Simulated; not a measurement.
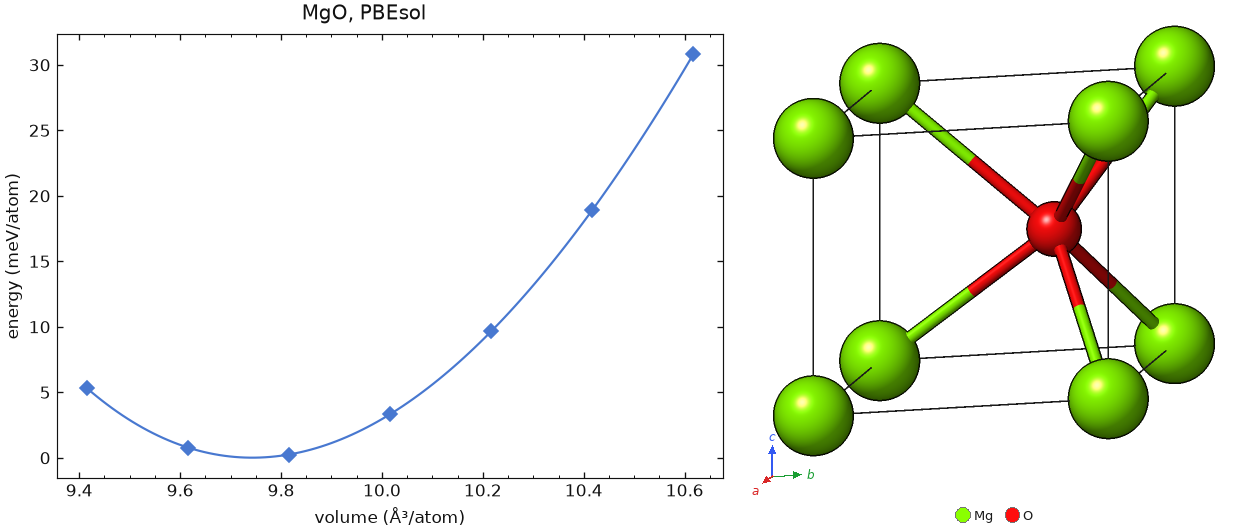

Plotted: energy against volume for MgO, space group P-6m2 (No. 187). The conventional cell is drawn beside the plot.

The given structure:
```cif
data_structure
_symmetry_space_group_name_H-M 'P 1'
_symmetry_Int_Tables_number 1
_cell_length_a 2.9380
_cell_length_b 2.9380
_cell_length_c 2.6797
_cell_angle_alpha 90.000
_cell_angle_beta 90.000
_cell_angle_gamma 120.000
_cell_volume 20.03
loop_
_atom_site_label
_atom_site_type_symbol
_atom_site_fract_x
_atom_site_fract_y
_atom_site_fract_z
_atom_site_occupancy
Mg1 Mg 0.00000 0.00000 0.00000 1
O1 O 0.33333 0.66667 0.50000 1
```

How it was computed, with an electronic-structure code: all-electron LAPW DFT, no spin polarisation; energies at scaled volumes of the given cell, shape and fractions fixed, counted from the fit's minimum, third-order Birch-Murnaghan fit. Level: PBEsol.

- k mesh: 10×10×10
- occupations: Fermi–Dirac
- smearing width: 0.05 eV
- potentials: all electron LAPW, scalar relativistic
- program settings: basis error eV/atom 0.001

From this curve and the settings, what does the calculation give for the pressure at the same points?

The pressure falls from 5.34 GPa at volume 9.41 Å³/atom to −10.50 GPa at 10.62 Å³/atom, and changes sign near 9.75 Å³/atom.

```json
{"volume (Å³/atom)": "9.41", "pressure (GPa)": "5.34"}
{"volume (Å³/atom)": "9.62", "pressure (GPa)": "1.97"}
{"volume (Å³/atom)": "9.82", "pressure (GPa)": "-1.07"}
{"volume (Å³/atom)": "10.02", "pressure (GPa)": "-3.81"}
{"volume (Å³/atom)": "10.22", "pressure (GPa)": "-6.27"}
{"volume (Å³/atom)": "10.42", "pressure (GPa)": "-8.49"}
{"volume (Å³/atom)": "10.62", "pressure (GPa)": "-10.50"}
```

Keep in mind: the atomic fractions, and in a volume scan the shape, are frozen while scaling, which makes layered, chain and framework solids too stiff.

The PBEsol equation of state behind this (2 atoms in its input) needed 57 s of wall time on one thread of Intel Xeon Platinum 8488C (Sapphire Rapids). The host was shared with other jobs. The program was a development build.
